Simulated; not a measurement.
Band-structure calculation of Li3TaO4 (part 2 of 2)

Li3TaO4 (8 atoms in the cell); DFT, HSE06, plane waves, PAW, no spin polarisation; cutoff 420 eV, 6×6×6 k-mesh, fixed occupations. The structure derives from a Materials Project entry. The geometry comes from this level: r2SCAN.

Geometry of the input (Å; fractional positions):
```
-2.0441  2.0441  4.2609
2.0441  -2.0441  4.2609
2.0441  2.0441  -4.2609
Li 0.5000  0.5000  0.0000
Li 0.2500  0.7500  0.5000
Li 0.7500  0.2500  0.5000
Ta 0.0000  0.0000  0.0000
O  0.0000  0.5000  0.5000
O  0.7750  0.7750  0.0000
O  0.5000  0.0000  0.5000
O  0.2250  0.2250  0.0000
```

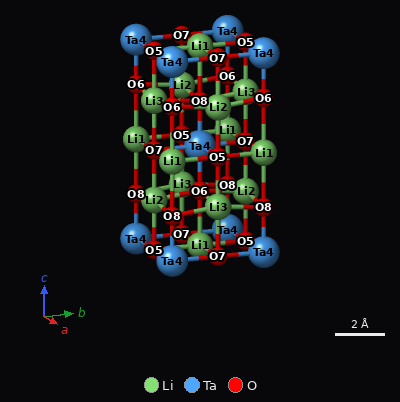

*The structure as given in the input (ball-and-stick view of the cell 2 times as large as that of the calculation, set on its symmetry axes, seen slightly off an axis; atoms are numbered from 1 in the order of the input).*

```
hybrid outer 3: dexx = +2.256e-10 eV, tail = 1.87e-10 eV, Δε = 4.57e-5 eV (about 7.38e-6 eV left of the loop's levels), ΔF = 1.83e-4 eV/Å (tail 2.07e-4)
NSCF: frozen V_eff on 10 k-points
hybrid SCF converged: 3 outer / 14 inner (+4 warm-up), last move |dexx| = 2.26e-10 eV, tail = 1.87e-10 eV
Stability not checked: this state was not tested for a lower state beside it, because the functional holds exact exchange (a hybrid, or Hartree-Fock), whose exchange loop this test does not read (fock_operator; see scf.lower_state_search)
Free energy (F): -12825.797043 eV
Frozen-core exchange: fock
Harris-Foulkes:  -12825.797043 eV  (|F-HF|=3.09e-11)
Internal energy: -12825.797043 eV  (E = F + TS)
E sigma→0 (E₀):  -12825.797043 eV
Fermi energy:    6.636426 eV
--- Per-component energies (eV) ---
  E_band       = -536.444406
  E_kinetic    = 1139.707405
  E_local      = -2398.052620  (includes V_loc(G=0)·N_el)
  E_nonlocal   = 104.040236
  E_hartree    = 820.273852
  E_xc         = -440.272809
  E_vxc        = -499.011887  (∫ρ·V_xc dr)
  E_exx        = -148.864261  (= α·E_x^exact, valence–valence)
  E_paw        = -9052.971653  (= ΣΔE_a)
  E_vpaw       = -225.956963  (= ΣTr[D̂ρ^β])
  E_aug_tail   = 0.010057  (compensation charges beyond the density's cutoff)
  E_ewald      = -2846.207628
  E_core_change = -3.459625  (= ΣΔE_core)
  E_smearing   = -0.000000  (= −TS)
  E_closure    = 0.000001  (closes the sum)
  Σ components = -12825.797043   (vs F -12825.797043, Δ=1.82e-12)
--- Forces (eV/Å), atoms counted from 1 ---
  atom   1  Li     0.00000000    -0.00000000    -0.00000000
  atom   2  Li    -0.00000000    -0.00000000    -0.00000000
  atom   3  Li     0.00000000     0.00000000     0.00000000
  atom   4  Ta     0.00000000     0.00000000    -0.00000000
  atom   5  O      0.00000000    -0.00000000    -0.00000000
  atom   6  O      0.00000000    -0.00000000     0.29827084
  atom   7  O     -0.00000000     0.00000000    -0.00000000
  atom   8  O     -0.00000000    -0.00000000    -0.29827084
  max |Σ_I F_I| component: 1.11e-16 eV/Å
--- Stress (GPa, compression-positive) ---
       -0.707684      -0.000000      -0.000000
       -0.000000      -0.707684       0.000000
       -0.000000       0.000000      -1.671018
  P = ⅓ Tr σ = -1.0288 GPa (-10.288 kbar)
--- Band table (eV; the first three rows and the last of 30) ---
  k-point 0: bands = ["-64.1099", "-39.5051", "-38.4450", "-38.4126", "-29.3220", "-29.3220", "-29.2157", "-13.1324", "-12.5660", "-11.3490", "-9.7749", "2.4790", "2.8733", "2.8733", "3.0340", "3.0340", "3.3779", "4.3883", "4.4839", "4.4839", "6.4638", "6.4638", "6.4871", "9.7088", "12.4343", "12.4343", "13.9623", "14.9952", "16.9849"]
  k-point 1: bands = ["-64.1098", "-39.5050", "-38.4410", "-38.4165", "-29.3426", "-29.3415", "-29.2142", "-12.8526", "-12.3934", "-11.3078", "-9.8880", "2.2051", "2.2284", "2.4455", "2.5590", "3.0240", "3.6529", "3.9998", "4.2013", "4.9960", "5.8425", "6.2935", "6.4507", "10.9192", "12.7487", "12.7905", "15.4569", "15.9295", "17.6914"]
  k-point 2: bands = ["-64.1094", "-39.5046", "-38.4329", "-38.4244", "-29.3834", "-29.3819", "-29.2110", "-12.2067", "-12.0212", "-11.2482", "-10.1011", "0.9720", "1.1948", "1.5098", "1.7604", "2.2772", "3.4718", "4.7959", "4.8135", "5.5411", "5.7126", "5.9136", "6.5614", "12.8981", "13.4378", "13.5474", "17.3337", "17.4585", "17.6628"]
  k-point 29: bands = ["-64.1099", "-39.5048", "-38.4461", "-38.4127", "-29.3224", "-29.3224", "-29.2178", "-13.0583", "-12.5407", "-10.8632", "-10.4663", "2.3253", "2.3253", "2.8473", "3.5818", "4.1956", "4.5681", "4.5681", "4.8701", "4.8701", "4.9705", "4.9705", "6.0636", "9.7780", "12.0357", "12.0357", "13.9577", "14.7121", "18.5023"]
```

## File bands.tsv
```
# k_distance	band_0	band_1	band_2	band_3	band_4	band_5	band_6	band_7	band_8	band_9	band_10	band_11	band_12	band_13	band_14	band_15	band_16	band_17	band_18	band_19	band_20	band_21	band_22	band_23	band_24	band_25	band_26	band_27	band_28
# fermi_ev = 6.636426
# lock_threshold_ev = 1e-6
# [0, 0, 0] at k_distance = 0.000000
# [0, 0, 0.5] at k_distance = 1.086773
# [0.25, 0.25, 0.25] at k_distance = 1.455429
# [0, 0.5, 0] at k_distance = 2.223893
# [0.5, 0.5, -0.5] at k_distance = 3.076210
# [0.3075354197, 0.6924645803, -0.3075354197] at k_distance = 3.667819
# [-0.3075354197, 0.3075354197, 0.3075354197] at k_distance = 4.485584
# [-0.1150708394, 0.1150708394, 0.5] at k_distance = 5.077193
# [0.5, 0.5, -0.1150708394] at k_distance = 5.894959
# [-0.109375, -0.109375, -0.390625] at k_distance = 8.017946
# levels_relative_to = fermi_ev
# free_energy_ev = -12825.797043
# largest_residual_norms_ev = 1.687e-4 3.498e-4 2.958e-4 4.114e-4 1.297e-4 1.625e-4 1.686e-4 1.801e-4 1.952e-4 3.257e-4 1.942e-4 1.140e-3 1.264e-3 1.694e-3 1.465e-3 2.054e-3 1.327e-3 1.226e-3 1.626e-3 1.463e-3 1.830e-3 1.265e-3 1.565e-3 1.412e-3 1.541e-3 1.233e-3 1.668e-3 1.924e-3 1.927e-3
0.000000	-70.746364	-46.141493	-45.081445	-45.049005	-35.958390	-35.958390	-35.852163	-19.768829	-19.202458	-17.985395	-16.411360	-4.157410	-3.763135	-3.763135	-3.602458	-3.602458	-3.258484	-2.248142	-2.152507	-2.152507	-0.172640	-0.172640	-0.149307	3.072414	5.797859	5.797859	7.325918	8.358777	10.348430
1.086773	-70.745633	-46.140713	-45.065238	-45.064778	-36.040098	-36.039130	-35.845834	-18.455227	-18.432674	-17.901756	-16.838377	-6.464452	-6.132530	-5.571818	-5.133415	-4.246911	-3.159226	-2.342429	-1.325961	-1.049240	-0.653961	-0.150334	0.000000	7.182252	7.264182	7.326040	10.042085	10.214770	11.903161
1.455429	-70.745629	-46.140714	-45.065005	-45.065005	-36.039605	-36.039605	-35.845829	-18.443964	-18.443964	-17.902984	-16.837154	-6.464347	-6.132515	-5.427129	-4.786883	-4.786883	-3.591879	-1.443519	-1.443519	-1.325957	-0.664671	-0.050888	-0.050888	7.202853	7.202853	7.263560	9.662899	11.192070	11.192070
2.223893	-70.746004	-46.141466	-45.065423	-45.065122	-36.043016	-35.952769	-35.849565	-19.503157	-18.416394	-17.840761	-16.787757	-6.328335	-4.989241	-4.233328	-3.153801	-3.132029	-3.032073	-2.942455	-2.530746	-1.197923	-1.192820	-0.587810	-0.291175	5.581183	5.792831	7.067251	8.147003	11.162404	12.057428
3.076210	-70.746363	-46.141227	-45.082486	-45.049121	-35.958806	-35.958806	-35.854191	-19.694681	-19.177109	-17.499656	-17.102731	-4.311159	-4.311159	-3.789151	-3.054654	-2.440794	-2.068352	-2.068352	-1.766339	-1.766339	-1.665881	-1.665881	-0.572822	3.141541	5.399288	5.399288	7.321312	8.075648	11.865908
3.667819	-70.746049	-46.141400	-45.071252	-45.059554	-36.032625	-35.953580	-35.850362	-19.499185	-18.541742	-17.729576	-16.924037	-5.990778	-4.509590	-4.268374	-3.987040	-2.914832	-2.835476	-2.553807	-2.319761	-1.424731	-1.359291	-0.677464	-0.339774	5.380393	5.527353	6.813557	7.976508	10.987734	11.838112
4.485584	-70.746049	-46.141400	-45.071252	-45.059554	-36.032625	-35.953580	-35.850362	-19.499185	-18.541742	-17.729576	-16.924037	-5.990778	-4.509590	-4.268374	-3.987040	-2.914832	-2.835476	-2.553807	-2.319761	-1.424731	-1.359291	-0.677464	-0.339774	5.380393	5.527353	6.813557	7.976508	10.987734	11.838112
5.077193	-70.745722	-46.140867	-45.066994	-45.063221	-36.029521	-36.029152	-35.846885	-18.637128	-18.535056	-17.850528	-16.873334	-6.067301	-5.804595	-5.377074	-4.946417	-4.105537	-3.211128	-2.440358	-1.466472	-0.987743	-0.695235	-0.312251	-0.267155	6.720332	6.838578	7.081040	10.297255	10.301093	12.080684
5.894959	-70.745722	-46.140867	-45.066994	-45.063221	-36.029521	-36.029152	-35.846885	-18.637128	-18.535056	-17.850528	-16.873334	-6.067301	-5.804595	-5.377074	-4.946417	-4.105537	-3.211128	-2.440358	-1.466472	-0.987743	-0.695235	-0.312251	-0.267155	6.720332	6.838578	7.081040	10.297255	10.301093	12.080684
8.017946	-70.745631	-46.140715	-45.065189	-45.064826	-36.039987	-36.039236	-35.845837	-18.452673	-18.435241	-17.902250	-16.837883	-6.464436	-6.132514	-5.518028	-5.063532	-4.403199	-3.341437	-2.108912	-1.325958	-0.882545	-0.838883	-0.126426	-0.000407	7.173133	7.263933	7.291978	9.889698	10.458700	11.720302
```

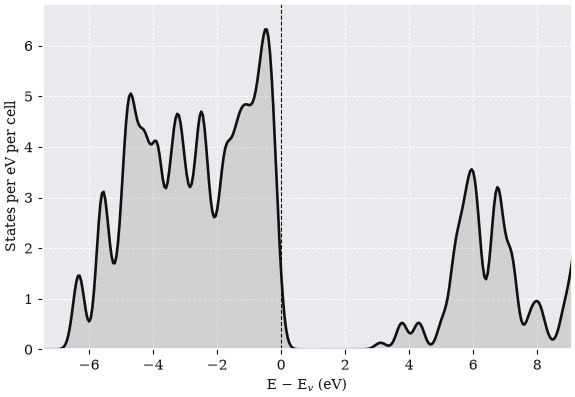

*Density of states (the curve is built from the levels of the k mesh with Gaussians 0.4 eV wide, which also blur the band edges), with energies from the valence-band top.*

There is a gap of 3.07 eV on the k-point mesh. Small ripples come from the finite k-point mesh.

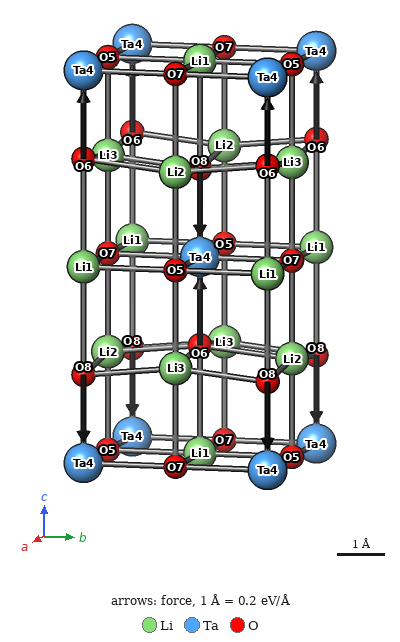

*Forces on the atoms as black arrows (ball-and-stick view of the cell 2 times as large as that of the calculation, set on its symmetry axes, seen slightly off an axis; atoms are numbered from 1 in the order of the input).*

The largest act on O6, O8 (0.30 eV/Å). The geometry is not a stationary point of this energy.

## Summary

- outcome: converged
- space group (tolerance 0.01 Å): I4/mmm (139)
- electrons treated: 46
- free energy: −12825.7970 eV
- Fermi energy: 6.636 eV
- gap on the k-point mesh: 3.07 eV
- pressure: −1.03 GPa
- largest force (length of the vector): 0.298 eV/Å
- wall time: 3 min (CPU time 11 min)
- peak memory: 3.2 GiB

## Remarks

Warnings of the run: the exchange loop's threshold is looser than advised for the stress; the SCF threshold is looser than advised for the printed stress. Spin–orbit coupling is left out, which matters for Ta.

Hardware: 4 threads of Intel Xeon Platinum 8259CL (Skylake/Cascade Lake). The host was shared, and the program was a development build.
